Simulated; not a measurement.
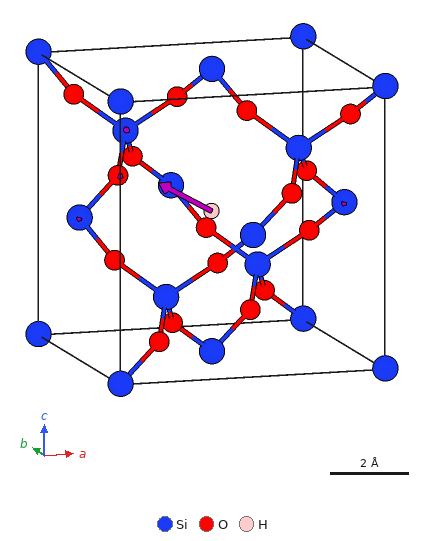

A relaxation of a defect cell of composition Si8HO16 (cell charge +1). The starting structure is drawn; purple arrows show the displacements, at their true length.

The picture is a ball-and-stick view of the cell of the calculation (origin shifted), seen slightly off an axis.

These are results of DFT PBE, scalar-relativistic, plane waves, PAW, not measurements. Settings: plane-wave cutoff 420 eV; k-point mesh 2 × 2 × 2; occupations gaussian; smearing width 0.02 eV; mesh shifted by (0.5, 0.5, 0.5); no spin polarisation; atoms relaxed in a fixed cell; force threshold 0.03 eV/Å; at most 40 steps.

Atoms of which element are displaced furthest, and by how much?

Answer. Hydrogen: up to 1.73 Å, against 0.16 Å for oxygen.

What did the optimiser do to the structure, and how much energy did it gain?

Answer. The atom that moves furthest is the H atom (1.73 Å roughly along [−2 0 1]). Largest moves by element: H 1.73 Å, O 0.16 Å, Si 0.15 Å. The cell stays as it was. Among the contacts that change: H–O 2.587 → 0.981 Å, O–Si 1.619 → 1.783 Å, O–Si 1.656 → 1.623 Å, O–Si 1.625 → 1.600 Å. New near contacts form: H–O (2.59 → 0.98 Å). Among the angles between lasting bonds that change: O–Si–O 108.8° → 101.1°, Si–O–Si 147.0° → 140.5°, O–Si–O 110.9° → 116.9°. The energy falls by 4.443 eV per cell of the calculation in 14 geometry steps. The largest force component goes from 1.5 to 0.024 eV/Å. The run took 53 s on 8 threads of Arm Neoverse V1 (shared host), peak memory 0.92 GiB.

Limits of the set-up: the periodic images lie only 7.1 Å apart, so the values are limited by the cell's size; the cell is charged, on a uniform background, and energies carry no finite-size correction.
